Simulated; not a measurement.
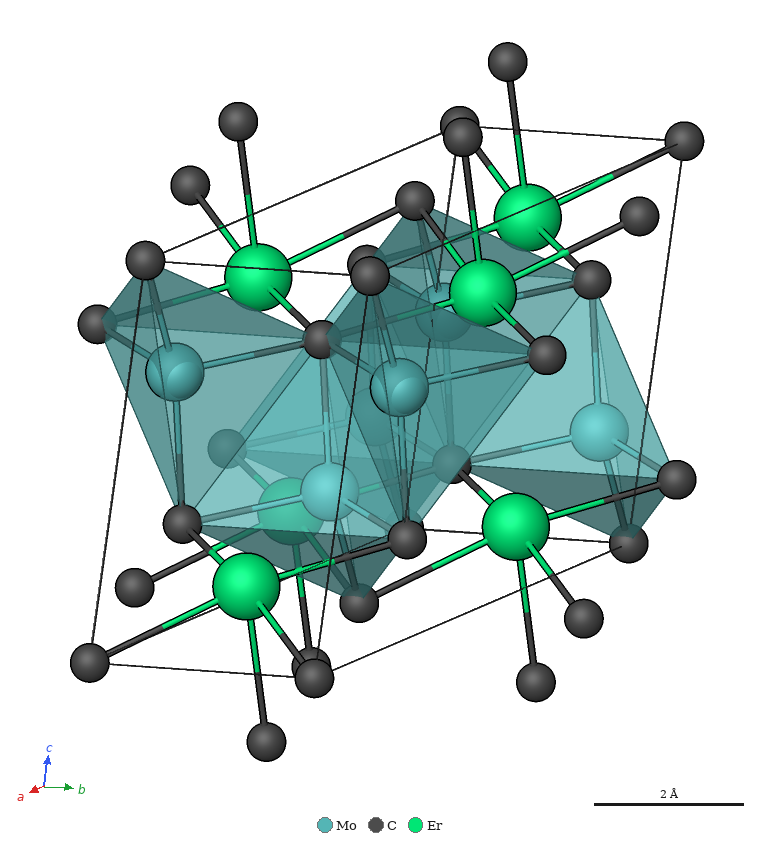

View slightly off an axis, drawn as a polyhedral model. The conventional unit cell is outlined; an atom on or near a face, edge or corner is repeated at each equivalent position. Some atoms of the next cells are drawn as well.

The cell is given by a = 11.41 Å, b = 3.26 Å, c = 5.56 Å, α = 90.00°, β = 111.28°, γ = 90.00°.

A stick is drawn for C–Er up to 2.98 Å, C–Mo up to 2.64 Å (cut-off distances).

The composition is Er₂Mo₂C₃.

> What lattice type does the structure have?

Base-centred monoclinic.

> Which space group does it belong to?

C2/m (No. 12), with Mo on 4i, C on 2a, Er on 4i and C on 4i.

> How many neighbours does Er have, and of what kind?

Each Er has five C in a distorted square pyramidal arrangement at about 2.4 to 2.5 Å. Some metal-metal contacts may not be counted.

> Does the bonding give isolated units, chains, sheets or a framework?

The bonds build a three-dimensional framework.

The model is a structure as deposited in the Crystallography Open Database, scaled to 96.1 % of the listed volume; its atoms and cell weren't optimised. A calculation with the program used it as input.

At this level of theory the cell isn't at rest (compressed, at 9 GPa), so its distances can differ from those at equilibrium, the more so the softer the solid.

The run behind this (7 atoms in its input) needed 3 min of wall time on one thread (processor not recorded). The program was a development build.
